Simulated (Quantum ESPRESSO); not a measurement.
**Run report: SiC, geometry relaxation (part 3 of 4)**

The same run, continued: SiC (P6₃mc, 4 atoms in the cell); Kohn-Sham DFT of a periodic cell, TASK, SG15 PBE 1.2, no spin polarisation (Quantum ESPRESSO 7.5); cutoff 952.4 eV, 10×10×5 k-mesh, fermi-dirac of 0.025 eV. The structure derives from an entry of the Crystallography Open Database.

Geometry of the input (Å; fractional positions):
```
3.0760  0.0000  0.0000
-1.5380  2.6639  0.0000
0.0000  0.0000  5.0480
Si 0.6667  0.3333  0.5000
Si 0.3333  0.6667  0.0000
C  0.6667  0.3333  0.8850
C  0.3333  0.6667  0.3850
```

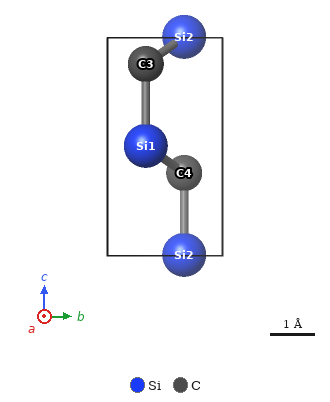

**Figure 1.** The geometry at step 2 of the log (ball-and-stick view of the cell of the calculation, along the a axis; atoms are numbered from 1 in the order of the input).

**What the program printed, continued**
```
          k = 0.0000 0.4619 0.1219 (  2761 PWs)   bands (ev):

    -5.1539  -3.0348   0.6215   2.6585   3.9386   6.0465   7.1842   7.9164
    13.4365  14.2246  17.1515  18.5114  18.7732  20.9833

          k = 0.0000 0.4619 0.2437 (  2769 PWs)   bands (ev):

    -4.6124  -3.8163   0.8314   1.6121   5.7714   6.5239   7.2198   7.2283
    13.4465  14.1775  15.8909  16.9536  20.2833  22.3055

          k = 0.0000-0.5774 0.0000 (  2758 PWs)   bands (ev):

    -4.5646  -2.9584   0.7701   2.3993   3.4438   5.7261   5.9205   8.1108
    13.0803  14.7214  17.2715  17.6825  20.9061  21.1693

          k = 0.0000-0.5774 0.1219 (  2770 PWs)   bands (ev):

    -4.3986  -3.0292   0.3076   1.7282   4.4171   5.8950   6.6445   7.7892
    13.3176  13.8362  17.3343  18.4003  18.4150  20.7698

          k = 0.0000-0.5774 0.2437 (  2762 PWs)   bands (ev):

    -3.9442  -3.3781   0.1068   0.6969   6.1181   6.3774   7.0817   7.1969
    13.3033  13.7907  15.9385  16.1157  20.2517  22.3278

          k = 0.1000 0.1732 0.0000 (  2749 PWs)   bands (ev):

    -7.5582  -3.8523   0.3661   5.6078   6.7216   7.8723   8.9257   8.9291
    16.1463  16.3919  17.2397  17.9654  18.7275  19.3845

          k = 0.1000 0.1732 0.1219 (  2755 PWs)   bands (ev):

    -7.3464  -4.5536   1.3738   5.8113   6.6875   7.3721   8.5848   8.6800
    15.9923  16.2286  17.7171  18.0729  18.6842  19.0724

          k = 0.1000 0.1732 0.2437 (  2763 PWs)   bands (ev):

    -6.7229  -5.7363   3.3957   5.4521   6.4177   7.2546   7.7232   8.1172
    16.0932  16.3842  17.6860  17.8697  19.1159  19.3862

          k = 0.1000 0.2887 0.0000 (  2758 PWs)   bands (ev):

    -6.8246  -3.3008   0.9532   3.8078   5.4682   6.5341   8.2621   8.3116
    15.2797  16.3840  17.6752  18.0140  18.5336  20.1298

          k = 0.1000 0.2887 0.1219 (  2760 PWs)   bands (ev):

    -6.6176  -3.9384   1.7207   4.1787   5.2054   6.3243   7.9536   8.3012
    15.0696  16.4336  16.8172  18.5919  18.9920  20.2377

          k = 0.1000 0.2887 0.2437 (  2753 PWs)   bands (ev):

    -6.0100  -5.0570   3.0356   4.2061   5.4275   6.5556   7.1670   7.4632
    15.1300  15.9161  17.4233  18.6123  19.4757  19.7740

          k = 0.1000 0.4041 0.0000 (  2755 PWs)   bands (ev):

    -5.7929  -2.7457   1.2071   2.7441   4.1056   5.4448   7.2251   7.7919
    14.5223  15.1286  17.9528  18.0688  19.4949  21.4149

          k = 0.1000 0.4041 0.1219 (  2758 PWs)   bands (ev):

    -5.5965  -3.2138   1.2052   3.3823   3.8506   5.5355   7.3344   7.7367
    14.3557  15.2134  17.0192  18.1832  19.7375  20.8400

          k = 0.1000 0.4041 0.2437 (  2764 PWs)   bands (ev):

    -5.0261  -4.1574   1.6275   2.4697   5.4250   6.1048   6.6153   7.4676
    14.2857  15.2099  16.4909  17.8741  19.4985  21.0315

          k = 0.1000 0.5196 0.0000 (  2762 PWs)   bands (ev):

    -4.6920  -2.7952   0.8876   2.7064   3.3918   5.0311   6.1223   7.5075
    14.1888  14.3957  17.7007  18.2646  20.6411  21.3672

          k = 0.1000 0.5196 0.1219 (  2759 PWs)   bands (ev):

    -4.5199  -2.9296   0.4832   2.0697   4.2444   5.3096   6.7178   7.2349
    14.0525  14.4843  17.5051  17.9398  18.7685  21.6030

          k = 0.1000 0.5196 0.2437 (  2766 PWs)   bands (ev):

    -4.0407  -3.4046   0.3982   1.0407   5.3407   6.1741   6.4879   7.4580
    13.8131  14.7126  16.1359  16.8918  19.2342  21.5440

          k = 0.2000 0.3464 0.0000 (  2768 PWs)   bands (ev):

    -5.9509  -2.7846   1.3906   3.1445   3.9201   5.4069   7.1923   7.4861
    14.7688  16.8808  17.9306  17.9881  19.0680  20.5893

          k = 0.2000 0.3464 0.1219 (  2754 PWs)   bands (ev):

    -5.7523  -3.2966   1.5808   3.7638   3.9551   5.0422   6.8102   7.8708
    15.2534  15.9793  17.3108  18.1993  19.8430  20.2981

          k = 0.2000 0.3464 0.2437 (  2763 PWs)   bands (ev):

    -5.1737  -4.2851   2.1409   2.9893   5.2150   5.5692   6.1765   7.4915
    15.2942  15.7048  17.7750  18.5644  19.0771  19.8378

          k = 0.2000 0.4619 0.0000 (  2764 PWs)   bands (ev):

    -4.8577  -2.5892   1.3227   2.8690   3.5486   4.1340   6.4313   6.4566
    13.6893  16.7517  18.4834  19.3289  19.8321  21.2051

          k = 0.2000 0.4619 0.1219 (  2767 PWs)   bands (ev):

    -4.6788  -2.8245   0.9938   2.5959   3.8201   4.6283   5.9891   7.1564
    14.2845  16.5275  17.0541  18.7752  20.0062  20.6692

          k = 0.2000 0.4619 0.2437 (  2758 PWs)   bands (ev):

    -4.1725  -3.4592   1.0402   1.7080   4.2444   5.0364   6.4288   7.5694
    14.8054  15.5807  17.3550  17.6369  19.4085  20.3455

          k = 0.2000 0.5774 0.0000 (  2780 PWs)   bands (ev):

    -4.0766  -2.9072   1.3359   2.6502   3.2425   4.2723   5.7134   6.1912
    13.2971  16.5869  18.7945  19.4885  20.7620  21.1756

          k = 0.2000 0.5774 0.1219 (  2763 PWs)   bands (ev):

    -3.9288  -2.9276   0.8714   1.9633   3.3792   5.2367   5.6632   6.6010
    13.9067  16.7182  17.2025  18.3188  19.8225  21.8555

          k = 0.2000 0.5774 0.2437 (  2757 PWs)   bands (ev):

    -3.5418  -3.1202   0.5364   0.9860   3.9177   4.7627   6.8152   7.4780
    14.5250  15.6805  16.9543  17.2431  19.2959  20.3936

          k = 0.3000 0.5196 0.0000 (  2790 PWs)   bands (ev):

    -3.8412  -2.9093   1.9427   2.1583   3.0036   4.4288   5.4332   5.5597
    12.8079  18.8551  19.3140  19.9116  20.4168  20.5921

          k = 0.3000 0.5196 0.1219 (  2766 PWs)   bands (ev):

    -3.7051  -2.9078   1.3414   1.9711   2.6764   4.9312   5.4592   6.4304
    13.6652  17.2314  18.2013  18.7736  20.4294  21.6157

          k = 0.3000 0.5196 0.2437 (  2746 PWs)   bands (ev):

    -3.3614  -3.0246   0.8493   1.1636   3.1300   3.9935   6.9863   7.4538
    15.3777  15.4726  16.3925  17.9649  20.7312  21.1854

     the Fermi energy is    10.9705 ev

!    total energy              =     -38.72114717 Ry
     estimated scf accuracy    <          3.2E-10 Ry
     smearing contrib. (-TS)   =       0.00000000 Ry
     internal energy E=F+TS    =     -38.72114717 Ry

     The total energy is F=E-TS. E is the sum of the following terms:
     one-electron contribution =      10.53605688 Ry
     hartree contribution      =       4.91174044 Ry
     xc contribution           =     -12.36000206 Ry
     ewald contribution        =     -41.80894244 Ry

     convergence has been achieved in   6 iterations

     Forces acting on atoms (cartesian axes, Ry/au):

     atom    1 type  1   force =     0.00000000    0.00000000   -0.00108824
     atom    2 type  1   force =    -0.00000000   -0.00000000   -0.00108824
     atom    3 type  2   force =     0.00000000    0.00000000    0.00108824
     atom    4 type  2   force =    -0.00000000    0.00000000    0.00108824

     Total force =     0.002176     Total SCF correction =     0.000002
     Energy error            =      2.8E-04 Ry
     Gradient error          =      1.1E-03 Ry/Bohr

     number of scf cycles    =   3
     number of bfgs steps    =   2

     energy             old  =     -38.7208670441 Ry
     energy             new  =     -38.7211471699 Ry

     CASE: energy            _new < energy            _old

     new trust radius        =       0.0014834456 bohr
     new conv_thr            =       0.0000000003 Ry

ATOMIC_POSITIONS (crystal)
Si               0.6666666667        0.3333333333        0.5045861954
Si               0.3333333333        0.6666666667        0.0045861954
C                0.6666666667        0.3333333333        0.8804138046
C                0.3333333333        0.6666666667        0.3804138046

     NEW-OLD atomic charge density approx. for the potential

     Self-consistent Calculation

     iteration #  1     ecut=    70.00 Ry     beta= 0.50
     Davidson diagonalization with overlap
     ethr =  1.00E-06,  avg # of iterations =  2.1

     total energy              =     -38.72114968 Ry
     estimated scf accuracy    <       0.00002312 Ry

     iteration #  2     ecut=    70.00 Ry     beta= 0.50
     Davidson diagonalization with overlap
     ethr =  1.44E-07,  avg # of iterations =  1.0

     total energy              =     -38.72115015 Ry
     estimated scf accuracy    <       0.00000623 Ry

     iteration #  3     ecut=    70.00 Ry     beta= 0.50
     Davidson diagonalization with overlap
     ethr =  3.89E-08,  avg # of iterations =  1.0

     total energy              =     -38.72115025 Ry
     estimated scf accuracy    <       0.00000002 Ry

     iteration #  4     ecut=    70.00 Ry     beta= 0.50
     Davidson diagonalization with overlap
     ethr =  1.01E-10,  avg # of iterations =  3.8

     total energy              =     -38.72115027 Ry
     estimated scf accuracy    <          3.3E-09 Ry

     iteration #  5     ecut=    70.00 Ry     beta= 0.50
     Davidson diagonalization with overlap
     ethr =  2.03E-11,  avg # of iterations =  2.0

     total energy              =     -38.72115027 Ry
     estimated scf accuracy    <          4.6E-10 Ry

     iteration #  6     ecut=    70.00 Ry     beta= 0.50
     Davidson diagonalization with overlap
     ethr =  2.90E-12,  avg # of iterations =  2.0

     End of self-consistent calculation

          k = 0.0000 0.0000 0.0000 (  2779 PWs)   bands (ev):

    -8.1251  -4.3220  -0.1344   7.9752   7.9752   9.3686   9.4697   9.4697
    15.0123  16.4049  17.1341  17.1341  18.2490  19.6712

          k = 0.0000 0.0000 0.1219 (  2755 PWs)   bands (ev):

    -7.9105  -5.0564   0.9548   8.0983   8.0983   8.1959   9.3039   9.3039
    15.2154  17.2126  17.2126  17.2641  17.8502  19.1985

          k = 0.0000 0.0000 0.2437 (  2798 PWs)   bands (ev):

    -7.2778  -6.2727   3.2016   5.7859   8.4373   8.4373   8.8956   8.8956
    15.8065  16.7042  17.5751  17.5751  18.3028  18.3028

          k = 0.0000 0.1155 0.0000 (  2769 PWs)   bands (ev):

    -7.9348  -4.1622   0.0385   6.9290   7.6470   8.7203   9.2325   9.3559
    15.5787  16.6691  17.0544  17.5202  18.4818  19.4664

          k = 0.0000 0.1155 0.1219 (  2767 PWs)   bands (ev):

    -7.7211  -4.8862   1.1049   7.0825   7.7817   7.9000   8.8236   9.1552
    15.6942  16.7014  17.6446  17.8312  18.0500  18.9422

          k = 0.0000 0.1155 0.2437 (  2773 PWs)   bands (ev):

    -7.0912  -6.0920   3.2947   5.7559   7.5333   8.1571   8.1702   8.6764
    16.1362  16.8132  17.4163  18.0465  18.0904  18.8691

          k = 0.0000 0.2309 0.0000 (  2765 PWs)   bands (ev):

    -7.3725  -3.7081   0.5298   4.8519   6.9668   7.0357   8.7484   9.0005
    14.9372  17.2423  17.3555  18.1741  18.3360  19.9827

          k = 0.0000 0.2309 0.1219 (  2765 PWs)   bands (ev):

    -7.1618  -4.3948   1.4939   5.0854   6.4494   7.1183   8.4159   8.7438
    14.8272  16.7459  17.3121  18.4967  18.9050  19.7912

          k = 0.0000 0.2309 0.2437 (  2763 PWs)   bands (ev):

    -6.5419  -5.5630   3.3740   5.1196   5.8770   7.1742   7.5463   8.1558
    15.0790  15.9949  17.7839  18.8726  19.2817  20.1097

          k = 0.0000 0.3464 0.0000 (  2770 PWs)   bands (ev):

    -6.4720  -3.0790   1.1330   2.9575   5.1133   6.3155   7.8417   8.5597
    13.9722  15.8442  17.5781  18.1397  19.0339  20.9755

          k = 0.0000 0.3464 0.1219 (  2757 PWs)   bands (ev):

    -6.2680  -3.6693   1.6016   3.5667   4.5262   6.4776   7.9577   8.2646
    13.9170  15.2920  17.1028  18.7280  19.3104  20.8666

          k = 0.0000 0.3464 0.2437 (  2746 PWs)   bands (ev):

    -5.6709  -4.7409   2.4191   3.3929   5.2985   6.9384   7.1297   7.6052
    14.0442  14.9827  16.6859  18.2588  20.1561  21.6896

          k = 0.0000 0.4619 0.0000 (  2756 PWs)   bands (ev):

    -5.3423  -2.7085   0.8451   2.8202   3.4032   5.8765   6.6568   8.2266
    13.3127  14.9878  17.3891  17.8267  19.8596  21.4435

          k = 0.0000 0.4619 0.1219 (  2761 PWs)   bands (ev):

    -5.1538  -3.0351   0.6207   2.6563   3.9419   6.0438   7.1905   7.9116
    13.4364  14.2261  17.1489  18.5198  18.7738  20.9804

          k = 0.0000 0.4619 0.2437 (  2769 PWs)   bands (ev):

    -4.6123  -3.8164   0.8305   1.6108   5.7754   6.5208   7.2160   7.2334
    13.4479  14.1783  15.8870  16.9510  20.2904  22.3064

          k = 0.0000-0.5774 0.0000 (  2758 PWs)   bands (ev):

    -4.5643  -2.9583   0.7673   2.3953   3.4493   5.7235   5.9272   8.1055
    13.0787  14.7257  17.2727  17.6914  20.8991  21.1653

          k = 0.0000-0.5774 0.1219 (  2770 PWs)   bands (ev):

    -4.3983  -3.0290   0.3058   1.7256   4.4217   5.8923   6.6501   7.7845
    13.3163  13.8392  17.3331  18.4086  18.4137  20.7670

          k = 0.0000-0.5774 0.2437 (  2762 PWs)   bands (ev):

    -3.9439  -3.3778   0.1053   0.6952   6.1228   6.3743   7.0779   7.2023
    13.3051  13.7910  15.9356  16.1118  20.2589  22.3287

          k = 0.1000 0.1732 0.0000 (  2749 PWs)   bands (ev):

    -7.5583  -3.8545   0.3722   5.6050   6.7191   7.8680   8.9242   8.9350
    16.1456  16.3926  17.2358  17.9702  18.7236  19.3816

          k = 0.1000 0.1732 0.1219 (  2755 PWs)   bands (ev):

    -7.3466  -4.5549   1.3791   5.8084   6.6862   7.3709   8.5885   8.6755
    15.9933  16.2279  17.7133  18.0751  18.6814  19.0721

          k = 0.1000 0.1732 0.2437 (  2763 PWs)   bands (ev):

    -6.7231  -5.7369   3.4007   5.4561   6.4147   7.2527   7.7205   8.1134
    16.0940  16.3837  17.6856  17.8680  19.1130  19.3864

          k = 0.1000 0.2887 0.0000 (  2758 PWs)   bands (ev):

    -6.8246  -3.3026   0.9592   3.8051   5.4656   6.5304   8.2689   8.3084
    15.2805  16.3882  17.6726  18.0142  18.5321  20.1282

          k = 0.1000 0.2887 0.1219 (  2760 PWs)   bands (ev):

    -6.6176  -3.9394   1.7257   4.1765   5.2035   6.3220   7.9503   8.3060
    15.0709  16.4336  16.8169  18.5924  18.9899  20.2378

          k = 0.1000 0.2887 0.2437 (  2753 PWs)   bands (ev):

    -6.0102  -5.0574   3.0383   4.2065   5.4272   6.5538   7.1662   7.4621
    15.1309  15.9167  17.4212  18.6107  19.4757  19.7741

          k = 0.1000 0.4041 0.0000 (  2755 PWs)   bands (ev):

    -5.7928  -2.7466   1.2086   2.7456   4.1021   5.4422   7.2328   7.7867
    14.5234  15.1327  17.9543  18.0672  19.4950  21.4113

          k = 0.1000 0.4041 0.1219 (  2758 PWs)   bands (ev):

    -5.5964  -3.2144   1.2059   3.3817   3.8510   5.5332   7.3327   7.7401
    14.3580  15.2132  17.0192  18.1840  19.7381  20.8389

          k = 0.1000 0.4041 0.2437 (  2764 PWs)   bands (ev):

    -5.0261  -4.1576   1.6273   2.4688   5.4267   6.1036   6.6131   7.4709
    14.2869  15.2108  16.4872  17.8716  19.5031  21.0330

          k = 0.1000 0.5196 0.0000 (  2762 PWs)   bands (ev):

    -4.6918  -2.7951   0.8850   2.7031   3.3963   5.0288   6.1290   7.5023
    14.1890  14.4010  17.6994  18.2691  20.6381  21.3680

          k = 0.1000 0.5196 0.1219 (  2759 PWs)   bands (ev):

    -4.5197  -2.9295   0.4816   2.0673   4.2479   5.3080   6.7216   7.2323
    14.0563  14.4832  17.5079  17.9380  18.7677  21.6040

          k = 0.1000 0.5196 0.2437 (  2766 PWs)   bands (ev):

    -4.0405  -3.4044   0.3969   1.0391   5.3401   6.1725   6.4896   7.4620
    13.8145  14.7132  16.1322  16.8883  19.2391  21.5483

          k = 0.2000 0.3464 0.0000 (  2768 PWs)   bands (ev):

    -5.9509  -2.7857   1.3944   3.1435   3.9181   5.4033   7.1872   7.4940
    14.7769  16.8805  17.9283  17.9855  19.0649  20.5851

          k = 0.2000 0.3464 0.1219 (  2754 PWs)   bands (ev):

    -5.7523  -3.2974   1.5829   3.7621   3.9556   5.0401   6.8058   7.8768
    15.2599  15.9791  17.3075  18.1974  19.8438  20.2939

          k = 0.2000 0.3464 0.2437 (  2763 PWs)   bands (ev):

    -5.1738  -4.2854   2.1414   2.9888   5.2127   5.5698   6.1749   7.4954
    15.2939  15.7068  17.7733  18.5661  19.0756  19.8352

          k = 0.2000 0.4619 0.0000 (  2764 PWs)   bands (ev):

    -4.8575  -2.5892   1.3210   2.8680   3.5507   4.1313   6.4272   6.4626
    13.6974  16.7499  18.4836  19.3244  19.8303  21.2065

          k = 0.2000 0.4619 0.1219 (  2767 PWs)   bands (ev):

    -4.6786  -2.8244   0.9929   2.5940   3.8190   4.6305   5.9851   7.1618
    14.2910  16.5273  17.0515  18.7734  20.0052  20.6669

          k = 0.2000 0.4619 0.2437 (  2758 PWs)   bands (ev):

    -4.1723  -3.4591   1.0394   1.7068   4.2424   5.0338   6.4321   7.5741
    14.8059  15.5812  17.3543  17.6363  19.4083  20.3468

          k = 0.2000 0.5774 0.0000 (  2780 PWs)   bands (ev):

    -4.0762  -2.9069   1.3331   2.6464   3.2425   4.2755   5.7198   6.1862
    13.3051  16.5849  18.7953  19.4849  20.7607  21.1731

          k = 0.2000 0.5774 0.1219 (  2763 PWs)   bands (ev):

    -3.9284  -2.9272   0.8696   1.9609   3.3782   5.2401   5.6599   6.6055
    13.9132  16.7165  17.2021  18.3172  19.8190  21.8559

          k = 0.2000 0.5774 0.2437 (  2757 PWs)   bands (ev):

    -3.5414  -3.1198   0.5350   0.9845   3.9159   4.7600   6.8192   7.4827
    14.5259  15.6799  16.9552  17.2408  19.2951  20.3969

          k = 0.3000 0.5196 0.0000 (  2790 PWs)   bands (ev):

    -3.8408  -2.9088   1.9397   2.1563   3.0004   4.4339   5.4281   5.5659
    12.8159  18.8532  19.3142  19.9073  20.4170  20.5872

          k = 0.3000 0.5196 0.1219 (  2766 PWs)   bands (ev):

    -3.7047  -2.9074   1.3396   1.9691   2.6745   4.9274   5.4629   6.4354
    13.6721  17.2297  18.1989  18.7727  20.4296  21.6139

          k = 0.3000 0.5196 0.2437 (  2746 PWs)   bands (ev):

    -3.3609  -3.0240   0.8481   1.1622   3.1278   3.9906   6.9907   7.4587
    15.3802  15.4701  16.3927  17.9669  20.7313  21.1859

     the Fermi energy is    10.9710 ev

!    total energy              =     -38.72115027 Ry
     estimated scf accuracy    <          5.6E-11 Ry
     smearing contrib. (-TS)   =       0.00000000 Ry
     internal energy E=F+TS    =     -38.72115027 Ry

     The total energy is F=E-TS. E is the sum of the following terms:
     one-electron contribution =      10.53536750 Ry
     hartree contribution      =       4.91207577 Ry
     xc contribution           =     -12.36006403 Ry
     ewald contribution        =     -41.80852951 Ry

     convergence has been achieved in   6 iterations

     Forces acting on atoms (cartesian axes, Ry/au):

     atom    1 type  1   force =     0.00000000    0.00000000    0.00004123
     atom    2 type  1   force =     0.00000000    0.00000000    0.00004123
     atom    3 type  2   force =    -0.00000000   -0.00000000   -0.00004123
     atom    4 type  2   force =    -0.00000000   -0.00000000   -0.00004123

     Total force =     0.000082     Total SCF correction =     0.000001
     Energy error            =      3.1E-06 Ry
     Gradient error          =      4.1E-05 Ry/Bohr

     bfgs converged in   4 scf cycles and   3 bfgs steps
     (criteria: energy <  1.0E-05 Ry, force <  4.0E-04 Ry/Bohr)

     End of BFGS Geometry Optimization

     Final energy             =     -38.7211502702 Ry

     File ./tmp/pwscf.bfgs deleted, as requested
Begin final coordinates

ATOMIC_POSITIONS (crystal)
Si               0.6666666667        0.3333333333        0.5045861954
Si               0.3333333333        0.6666666667        0.0045861954
C                0.6666666667        0.3333333333        0.8804138046
C                0.3333333333        0.6666666667        0.3804138046
End final coordinates

=------------------------------------------------------------------------------=
   JOB DONE.
=------------------------------------------------------------------------------=
```

**Trajectory as extended XYZ (Å, eV, eV/Å), 4 frames, from step=0 to step=3**
```
4
Lattice="3.0760 0.0000 0.0000 -1.5380 2.6639 0.0000 0.0000 0.0000 5.0480" Properties=species:S:1:pos:R:3:forces:R:3 step=0 energy=-526.79118
Si    1.5380    0.8880    2.5240    0.0000   0.0000   0.7703
Si    0.0000    1.7759    0.0000    0.0000   0.0000   0.7703
C     1.5380    0.8880    4.4675    0.0000   0.0000  -0.7703
C     0.0000    1.7759    1.9435    0.0000   0.0000  -0.7703
4
Lattice="3.0760 0.0000 0.0000 -1.5380 2.6639 0.0000 0.0000 0.0000 5.0480" Properties=species:S:1:pos:R:3:forces:R:3 step=1 energy=-526.82423
Si    1.5380    0.8880    2.5399    0.0000   0.0000   0.2601
Si    0.0000    1.7759    0.0159    0.0000   0.0000   0.2601
C     1.5380    0.8880    4.4516    0.0000   0.0000  -0.2601
C     0.0000    1.7759    1.9276    0.0000   0.0000  -0.2601
4
Lattice="3.0760 0.0000 0.0000 -1.5380 2.6639 0.0000 0.0000 0.0000 5.0480" Properties=species:S:1:pos:R:3:forces:R:3 step=2 energy=-526.82805
Si    1.5380    0.8880    2.5479    0.0000   0.0000  -0.0280
Si    0.0000    1.7759    0.0239    0.0000   0.0000  -0.0280
C     1.5380    0.8880    4.4435    0.0000   0.0000   0.0280
C     0.0000    1.7759    1.9195    0.0000   0.0000   0.0280
4
Lattice="3.0760 0.0000 0.0000 -1.5380 2.6639 0.0000 0.0000 0.0000 5.0480" Properties=species:S:1:pos:R:3:forces:R:3 step=3 energy=-526.82809
Si    1.5380    0.8880    2.5472    0.0000   0.0000   0.0011
Si    0.0000    1.7759    0.0232    0.0000   0.0000   0.0011
C     1.5380    0.8880    4.4443    0.0000   0.0000  -0.0011
C     0.0000    1.7759    1.9203    0.0000   0.0000  -0.0011
```

Time and hardware: a run of the TASK relaxation behind this (4 atoms in its input) took 1.7 min (wall time) on one thread of Intel Xeon Platinum 8375C (Ice Lake). Launch command: `OMP_NUM_THREADS=1 pw.x -in pw.in > pw.out`. The host was shared with other jobs, which can slow a run.
